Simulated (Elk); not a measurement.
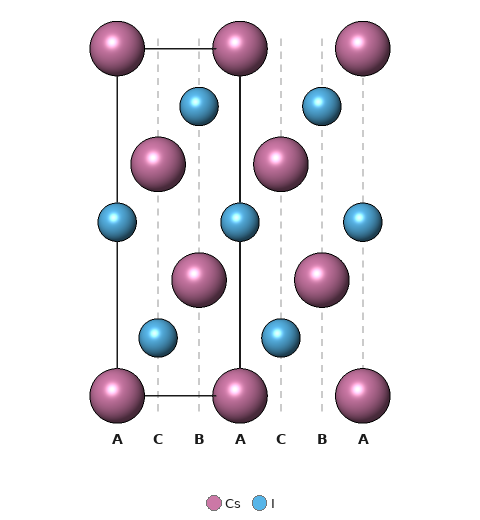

Projection along an edge of the hexagonal mesh, stacking direction [111] upwards. The dashed lines mark the three columns A (0, 0), B (1/3, 2/3) and C (2/3, 1/3). The box is the hexagonal cell of the face-centred cubic lattice. The sequence starts with the first layer at or above the cell's origin.

CsI: the input geometry of an electronic-structure calculation (not necessarily at equilibrium).

Q: Give the sequence of layers in one repeat, with element and column.

A: Cs(A) – I(C) – Cs(B) – I(A) – Cs(C) – I(B) (six layers in 13.53 Å).

Q: How are the I layers alone stacked?

A: I layers alone: CAB, the cubic close-packed type.

Q: Which positions between or in the I layers do the other atoms fill?

A: Cs: three octahedral sites (per hexagonal cell).

The calculation behind this (2 atoms in its input) took 52 s of wall time on one thread (processor not recorded).
